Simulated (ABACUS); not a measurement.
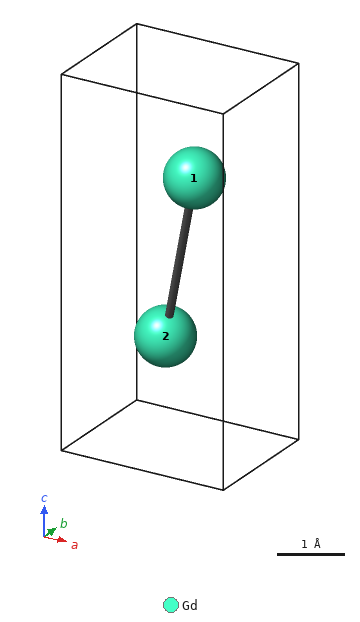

*The structure (ball-and-stick view of the cell of the calculation, seen slightly off an axis; atoms are numbered from 1 in the order of the input).*

Near neighbours in the crystal (not all of them lie inside the picture): Gd has 12 Gd at 3.57 to 3.64 Å.

## Gd: band-structure run

Gd (P6₃/mmc, 2 atoms in the cell), computed with Kohn-Sham DFT of a periodic cell, RPBE, PseudoDojo NC SR 0.4.1 PBE standard, lanthanides 3+ (f in core), no spin polarisation (ABACUS 3.10.1).

The structure derives from an entry of the Crystallography Open Database. It belongs to a series of runs on one base structure; here: bands on the converged density.

What the program printed
```
ABACUS v3.10.1

               Atomic-orbital Based Ab-initio Computation at UStc

 ------------------------------------------------------------------------------------

 READING GENERAL INFORMATION
                           global_out_dir = OUT.Gd/
                           global_in_card = INPUT
                               pseudo_dir = ./
                              orbital_dir =
                                    DSIZE = 4
                                    GSIZE = 1

 READING UNITCELL INFORMATION
                                    ntype = 1
                  lattice constant (Bohr) = 1.88973
              lattice constant (Angstrom) = 1

 READING ATOM TYPE 1
                               atom label = Gd
                      L=0, number of zeta = 1
                      L=1, number of zeta = 1
                      L=2, number of zeta = 1
             number of atom for this type = 2

                        TOTAL ATOM NUMBER = 2
DIRECT COORDINATES
    atom                   x                   y                   z     mag                  vx                  vy                  vz
taud_Gd1            0.6666666667        0.3333333333        0.7500000000  0.0000        0.0000000000        0.0000000000        0.0000000000
taud_Gd2            0.3333333333        0.6666666667        0.2500000000  0.0000        0.0000000000        0.0000000000        0.0000000000

                          Volume (Bohr^3) = 446.785
                             Volume (A^3) = 66.2066

 Lattice vectors: (Cartesian coordinate: in unit of a_0)
               +3.636                  +0                  +0
               -1.818            +3.14887                  +0
                   +0                  +0             +5.7826
 Reciprocal vectors: (Cartesian coordinate: in unit of 2 pi/a_0)
            +0.275028           +0.158787                  -0
                   -0           +0.317574                  -0
                   +0                  -0           +0.172933
 The esolver type has been set to : ksdft_pw

                PAO radial cut off (Bohr) = 10

 Read in pseudopotential file is Gd.upf
                     pseudopotential type = NC
          exchange-correlation functional = PBE
                 nonlocal core correction = 1
                        valence electrons = 11
                                     lmax = 3
                           number of zeta = 4
                     number of projectors = 7
                           L of projector = 0
                           L of projector = 0
                           L of projector = 1
                           L of projector = 1
                           L of projector = 2
                           L of projector = 2
                           L of projector = 3
 XC functional updated to : GGA_X_RPBE+GGA_C_PBE
          exchange-correlation functional = GGA_X_RPBE+GGA_C_PBE
     initial pseudo atomic orbital number = 20

 SETUP THE ELECTRONS NUMBER
            electron number of element Gd = 11
      total electron number of element Gd = 22
            AUTOSET number of electrons:  = 22
                           occupied bands = 11
                                   NBANDS = 21
                                   NLOCAL = 18

%%%%%%%%%%%%%%%%%%%%%%%%%%%%%%%%%%%%%%%%%%%%%%%%%%%%%%%%%%%%%%%%%%%%%%%%%%%%%%%%%%%%%%%%%%%%%%%%%%%%%%%%%%
 Warning: the number of valence electrons in pseudopotential > 10 for Gd: [Xe] 4f7 5d1 6s2
 Pseudopotentials with additional electrons can yield (more) accurate outcomes, but may be less efficient.
 If you're confident that your chosen pseudopotential is appropriate, you can safely ignore this warning.
%%%%%%%%%%%%%%%%%%%%%%%%%%%%%%%%%%%%%%%%%%%%%%%%%%%%%%%%%%%%%%%%%%%%%%%%%%%%%%%%%%%%%%%%%%%%%%%%%%%%%%%%%%

 SETUP THE PLANE WAVE BASIS
 energy cutoff for charge/potential (unit:Ry) = 208
            fft grid for charge/potential = [ 32, 32, 54 ]
                        fft grid division = [ 1, 1, 1 ]
        big fft grid for charge/potential = [ 32, 32, 54 ]
                                     nbxx = 55296
                                     nrxx = 55296

 SETUP PLANE WAVES FOR CHARGE/POTENTIAL
                    number of plane waves = 22623
                         number of sticks = 673

 PARALLEL PW FOR CHARGE/POTENTIAL
     PROC   COLUMNS(POT)             PW
        1            673          22623
 --------------- sum -------------------
        1            673          22623
                            number of |g| = 1124
                                  max |g| = 18.8122
                                  min |g| = 0

----------- Double Check Mixing Parameters Begin ------------
mixing_type: broyden
mixing_beta: 0.7
mixing_gg0: 1
mixing_gg0_min: 0.1
mixing_ndim: 8
----------- Double Check Mixing Parameters End ------------

 SETUP K-POINTS
                                    nspin = 1
                                   nkstot = 93
K-POINTS DIRECT COORDINATES
 KPOINTS    DIRECT_X    DIRECT_Y    DIRECT_Z  WEIGHT
       1  0.00000000  0.00000000  0.00000000  1.0000
       2  0.05000000  0.00000000  0.00000000  1.0000
       3  0.10000000  0.00000000  0.00000000  1.0000
       4  0.15000000  0.00000000  0.00000000  1.0000
       5  0.20000000  0.00000000  0.00000000  1.0000
       6  0.25000000  0.00000000  0.00000000  1.0000
       7  0.30000000  0.00000000  0.00000000  1.0000
       8  0.35000000  0.00000000  0.00000000  1.0000
       9  0.40000000  0.00000000  0.00000000  1.0000
      10  0.45000000  0.00000000  0.00000000  1.0000
      11  0.50000000  0.00000000  0.00000000  1.0000
      12  0.48333333  0.03333333  0.00000000  1.0000
      13  0.46666667  0.06666667  0.00000000  1.0000
      14  0.45000000  0.10000000  0.00000000  1.0000
      15  0.43333333  0.13333333  0.00000000  1.0000
      16  0.41666666  0.16666666  0.00000000  1.0000
      17  0.40000000  0.20000000  0.00000000  1.0000
      18  0.38333333  0.23333333  0.00000000  1.0000
      19  0.36666666  0.26666666  0.00000000  1.0000
      20  0.35000000  0.30000000  0.00000000  1.0000
      21  0.33333333  0.33333333  0.00000000  1.0000
      22  0.30000000  0.30000000  0.00000000  1.0000
      23  0.26666666  0.26666666  0.00000000  1.0000
      24  0.23333333  0.23333333  0.00000000  1.0000
      25  0.20000000  0.20000000  0.00000000  1.0000
      26  0.16666666  0.16666666  0.00000000  1.0000
      27  0.13333333  0.13333333  0.00000000  1.0000
      28  0.10000000  0.10000000  0.00000000  1.0000
      29  0.06666667  0.06666667  0.00000000  1.0000
      30  0.03333333  0.03333333  0.00000000  1.0000
[... 63 further k points ...]

           k-point number in this process = 24
       minimum distributed K point number = 23

[... K-POINTS CARTESIAN COORDINATES: 24 rows ...]

[... K-POINTS DIRECT COORDINATES: 24 rows ...]

 SETUP PLANE WAVES FOR WAVE FUNCTIONS
     energy cutoff for wavefunc (unit:Ry) = 52
              fft grid for wave functions = [ 32, 32, 54 ]
                    number of plane waves = 3609
                         number of sticks = 199

 PARALLEL PW FOR WAVE FUNCTIONS
     PROC   COLUMNS(POT)             PW
        1            199           3609
 --------------- sum -------------------
        1            199           3609

 SETUP NONLOCAL PSEUDOPOTENTIALS IN PLANE WAVE BASIS
 Gd non-local projectors:
 projector 1 L=0
 projector 2 L=0
 projector 3 L=1
 projector 4 L=1
 projector 5 L=2
 projector 6 L=2
 projector 7 L=3
      TOTAL NUMBER OF NONLOCAL PROJECTORS = 50

 Init Non-Local PseudoPotential table :
 Init Non-Local-Pseudopotential done.

                                     npwx = 2854

 Make real space PAO into reciprocal space.
       max mesh points in Pseudopotential = 1001
     dq(describe PAO in reciprocal space) = 0.01
                                    max q = 870

 number of pseudo atomic orbitals for Gd is 4
WARNING: norm of atomic wavefunction # 3 of atomic type Gd is 0.999494, renormalized
WARNING: norm of atomic wavefunction # 4 of atomic type Gd is 0.999103, renormalized

 -------------------------------------------
 NONSELF-CONSISTENT
 -------------------------------------------
                                 init_chg = file
 try to read charge from file
 Read in the charge density: OUT.Gd//Gd-CHARGE-DENSITY.restart

 PW ALGORITHM --------------- ION=   1  ELEC=   1--------------------------------
 k(1/93) Iter steps (avg)=9 threshold=1e-07
 k(2/93) Iter steps (avg)=10 threshold=1e-07
 k(3/93) Iter steps (avg)=10 threshold=1e-07
 k(4/93) Iter steps (avg)=10 threshold=1e-07
 k(5/93) Iter steps (avg)=10 threshold=1e-07
 k(6/93) Iter steps (avg)=10 threshold=1e-07
 k(7/93) Iter steps (avg)=11 threshold=1e-07
 k(8/93) Iter steps (avg)=11 threshold=1e-07
 k(9/93) Iter steps (avg)=11 threshold=1e-07
 k(10/93) Iter steps (avg)=10 threshold=1e-07
 k(11/93) Iter steps (avg)=10 threshold=1e-07
 k(12/93) Iter steps (avg)=10 threshold=1e-07
 k(13/93) Iter steps (avg)=10 threshold=1e-07
 k(14/93) Iter steps (avg)=11 threshold=1e-07
 k(15/93) Iter steps (avg)=9 threshold=1e-07
 k(16/93) Iter steps (avg)=10 threshold=1e-07
 k(17/93) Iter steps (avg)=10 threshold=1e-07
 k(18/93) Iter steps (avg)=10 threshold=1e-07
 k(19/93) Iter steps (avg)=10 threshold=1e-07
 k(20/93) Iter steps (avg)=9 threshold=1e-07
 k(21/93) Iter steps (avg)=9 threshold=1e-07
 k(22/93) Iter steps (avg)=10 threshold=1e-07
 k(23/93) Iter steps (avg)=10 threshold=1e-07
 k(24/93) Iter steps (avg)=9 threshold=1e-07
[... levels at 24 k points of this process ...]

 Density error is 0.00000000000
                          Error Threshold = 1.00000000000e-07
----------------------------------------------------------
     Energy           Rydberg                 eV
----------------------------------------------------------
 E_KohnSham     -166.5383321511      -2265.8702526713
 E_KS(sigma->0) -166.5373336751      -2265.8566677086
 E_Harris       -166.5383321511      -2265.8702526713
 E_band         -16.2977360108       -221.7420742468
 E_one_elec     -32.1216534107       -437.0375155671
 E_Hartree      22.0907595774        300.5602034001
 E_xc           -41.3277020077       -562.2922325512
 E_Ewald        -115.1777393580      -1567.0735380276
 E_entropy(-TS) -0.0019969520        -0.0271699255
 E_descf        0.0000000000         0.0000000000
 E_exx          0.0000000000         0.0000000000
 E_Fermi        0.7621318214         10.3693353982
----------------------------------------------------------

 charge density convergence is achieved
 final etot is -2265.8702527 eV
 EFERMI = 10.369335398 eV

 STATE ENERGY(eV) AND OCCUPATIONS    NSPIN == 1
 1/24 kpoint (Cartesian) = 0.0000 0.0000 0.0000 (2815 pws)
       1       -34.0698      0.0215054
       2       -33.9970      0.0215054
       3       -12.0660      0.0215054
       4       -11.4406      0.0215054
       5       -11.4406      0.0215054
       6       -11.3313      0.0215054
       7       -11.3313      0.0215054
       8       -11.3024      0.0215054
       9        5.59640      0.0215054
      10        8.23841      0.0215054
      11        11.6588    1.35764e-13
      12        12.0323    7.72991e-17
      13        12.0323    7.72986e-17
      14        12.2408    1.19574e-18
      15        12.6910    1.46829e-22
      16        12.6910    1.46829e-22
      17        13.2686    1.41099e-27
      18        13.2686    1.41099e-27
      19        15.4036    4.03002e-46
      20        15.4036    4.03002e-46
      21        18.3422    1.20501e-71

 2/24 kpoint (Cartesian) = 0.013751 0.0079394 0.0000 (2827 pws)
       1       -34.0685      0.0215054
       2       -33.9964      0.0215054
       3       -12.0602      0.0215054
       4       -11.4534      0.0215054
       5       -11.4449      0.0215054
       6       -11.3448      0.0215054
       7       -11.3330      0.0215054
       8       -11.3049      0.0215054
       9        5.65630      0.0215054
      10        8.29731      0.0215054
      11        11.5752    7.21562e-13
      12        11.8364    3.88499e-15
      13        12.0899    2.44094e-17
      14        12.3950    5.46808e-20
      15        12.6228    5.74482e-22
      16        12.7460    4.88774e-23
      17        13.1759    9.01107e-27
      18        13.2061    4.92673e-27
      19        15.4560    1.41442e-46
      20        15.5705    1.43037e-47
      21        18.3786    5.81845e-72

 3/24 kpoint (Cartesian) = 0.027503 0.015879 0.0000 (2819 pws)
       1       -34.0645      0.0215054
       2       -33.9949      0.0215054
       3       -12.0431      0.0215054
       4       -11.4905      0.0215054
       5       -11.4570      0.0215054
       6       -11.3835      0.0215054
       7       -11.3381      0.0215054
       8       -11.3126      0.0215054
       9        5.83249      0.0215054
      10        8.46716      0.0215054
      11        11.3443    7.31429e-11
      12        11.5216    2.10856e-12
      13        12.2618    7.85392e-19
      14        12.4188    3.39828e-20
      15        12.6330    4.68189e-22
      16        12.9095    1.85730e-24
      17        12.9664    5.95148e-25
      18        13.0417    1.32024e-25
      19        15.5894    9.80272e-48
      20        15.9901    3.24615e-51
      21        18.4452    1.53532e-72

 4/24 kpoint (Cartesian) = 0.041254 0.023818 0.0000 (2827 pws)
       1       -34.0584      0.0215054
       2       -33.9925      0.0215054
       3       -12.0156      0.0215054
       4       -11.5482      0.0215054
       5       -11.4755      0.0215054
       6       -11.4426      0.0215054
       7       -11.3464      0.0215054
       8       -11.3254      0.0215054
       9        6.11446      0.0215054
      10        8.72438      0.0215054
      11        11.0158    5.21522e-08
      12        11.1828    1.84869e-09
      13        12.1704    4.88682e-18
      14        12.5444    2.75513e-21
      15        12.7295    6.80008e-23
      16        12.8214    1.08286e-23
      17        12.8856    2.99512e-24
      18        13.1769    8.83617e-27
      19        15.7578    3.38185e-49
      20        16.5399    5.44594e-56
      21        18.4543    1.28129e-72

 5/24 kpoint (Cartesian) = 0.055006 0.031757 0.0000 (2816 pws)
       1       -34.0504      0.0215054
       2       -33.9898      0.0215054
       3       -11.9790      0.0215054
       4       -11.6209      0.0215054
       5       -11.5150      0.0215054
       6       -11.4980      0.0215054
       7       -11.3573      0.0215054
       8       -11.3435      0.0215054
       9        6.48454      0.0215054
      10        9.01737      0.0215054
      11        10.6466    8.37134e-05
      12        10.8754    8.64053e-07
      13        11.9234    6.82804e-16
      14        12.5025    6.37136e-21
      15        12.5842    1.24221e-21
      16        12.9320    1.18529e-24
      17        13.1942    6.25328e-27
      18        13.5398    6.22736e-30
      19        15.9233    1.23534e-50
      20        17.1435    3.11177e-61
      21        18.3507    1.01763e-71

 6/24 kpoint (Cartesian) = 0.068757 0.039697 0.0000 (2828 pws)
       1       -34.0413      0.0215054
       2       -33.9870      0.0215054
       3       -11.9352      0.0215054
       4       -11.7013      0.0215054
       5       -11.5928      0.0215054
       6       -11.5224      0.0215054
       7       -11.3699      0.0215054
       8       -11.3666      0.0215054
       9        6.91735      0.0215054
      10        9.24794      0.0215054
      11        10.2820      0.0183139
      12        10.6650    5.80313e-05
      13        11.7595    1.80910e-14
      14        12.2983    3.78242e-19
      15        12.3564    1.18298e-19
      16        13.4154    7.49136e-29
      17        13.5688    3.48364e-30
      18        13.9847    8.50193e-34
      19        16.0646    7.31356e-52
      20        17.7530    1.58053e-66
      21        18.1469    5.99269e-70

[... levels at 18 further k points ...]

 --------------------------------------------
 !FINAL_ETOT_IS -2265.870252671347 eV
 --------------------------------------------

 Output bands in file: OUT.Gd/BANDS_1.dat
```

The run was set up as follows.

The input
```
INPUT_PARAMETERS
suffix              Gd
calculation         nscf
basis_type          pw
pseudo_dir          ./
symmetry            -1
dft_functional      GGA_X_RPBE+GGA_C_PBE
ecutwfc             52.0
pseudo_rcut         10
nspin               1
nbands              21
ks_solver           dav
smearing_method     fd
smearing_sigma      0.00367493
scf_thr             1e-08
scf_nmax            100
mixing_type         broyden
mixing_beta         0.7
init_chg            file
pw_diag_thr         1e-07
out_band            1
kpar                4
```

File STRU
```
ATOMIC_SPECIES
Gd 157.2500 Gd.upf

LATTICE_CONSTANT
1.8897261246

LATTICE_VECTORS
3.6360000000 0.0000000000 0.0000000000
-1.8180000000 3.1488683682 0.0000000000
0.0000000000 0.0000000000 5.7826000000

ATOMIC_POSITIONS
Direct

Gd
0.0
2
0.6666666667 0.3333333333 0.7500000000 1 1 1
0.3333333333 0.6666666667 0.2500000000 1 1 1
```

File KPT
```
K_POINTS
12
Line
0.00000000 0.00000000 0.00000000 10 // G
0.50000000 0.00000000 0.00000000 10 // M
0.33333333 0.33333333 0.00000000 10 // K
0.00000000 0.00000000 0.00000000 10 // G
0.00000000 0.00000000 0.50000000 10 // A
0.50000000 0.00000000 0.50000000 10 // L
0.33333333 0.33333333 0.50000000 10 // H
0.00000000 0.00000000 0.50000000 1 // A
0.50000000 0.00000000 0.50000000 10 // L
0.50000000 0.00000000 0.00000000 1 // M
0.33333333 0.33333333 0.00000000 10 // K
0.33333333 0.33333333 0.50000000 1 // H
```

Run as:
```bash
OMP_NUM_THREADS=1 mpirun -np 4 abacus > log
```

Summary

| quantity | value |
| --- | --- |
| outcome | converged |
| space group (tolerance 0.01 Å) | P6₃/mmc (194) |
| electrons treated | 22 |
| Fermi energy of the self-consistent step | 10.366 eV |
| hardware | 4 threads of Intel Xeon (Granite Rapids), 64 GiB of memory available, shared host |
| wall time | 3 s (CPU time 11 s) |
| peak memory | 0.36 GiB |

Notes

Points of doubt noted for this run: f electrons in core.
